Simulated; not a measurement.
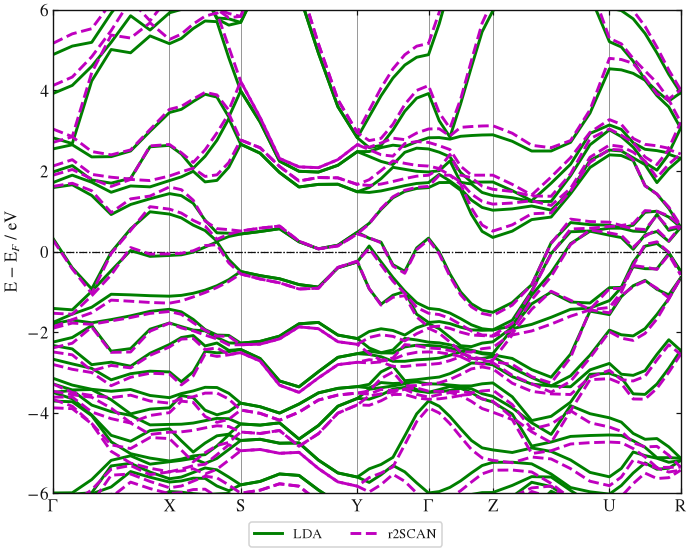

Band structures of MoPt, space group Pmma, 4 atoms in the cell (a = 4.48 Å, b = 2.73 Å, c = 4.96 Å, α = 90.00°, β = 90.00°, γ = 90.00°), by two methods on the same cell. Each is counted from its own Fermi level.

What changes from one method to the other?

Answer. Both give a metal. Levels within 1 eV of the Fermi level in either run differ by 0.06 eV on average and by 0.16 eV at most (between Γ and Z). Filled levels 1 to 5 eV under it lie 0.14 eV higher on average in LDA than in r2SCAN.

Settings. LDA: all-electron LAPW, no spin polarisation, no spin-orbit coupling, 6×10×6 k mesh, Fermi-Dirac smearing of 0.05 eV. r2SCAN: all-electron LAPW, no spin polarisation, no spin-orbit coupling, 6×10×6 k mesh, Fermi-Dirac smearing of 0.05 eV.

In reduced coordinates of the cell that was run, X is (0, −0.5, 0), S is (−0.5, −0.5, 0), Y is (−0.5, 0, 0), Z is (0, 0, −0.5), U is (0, −0.5, −0.5) and R is (−0.5, −0.5, −0.5). The cell is at −1 GPa in r2SCAN and −11 GPa in LDA. Spin-orbit coupling is left out, which matters for Pt. The cell comes from a database of computed structures, and whether it is the stable form of this composition wasn't checked.

Wall-clock times with 4 atoms in the input: LDA band structure, 1.8 min; r2SCAN band structure, 2 min. They ran on 2 threads of Arm Neoverse V2. Launch command: `dft run input.yaml --threads 2 --pin off --max-ram 8192MiB --backend cpu --events-out ev --progress --plain --runs-dir out`. Each time covers all that its run computed. The hosts were shared, and the program was a development build.
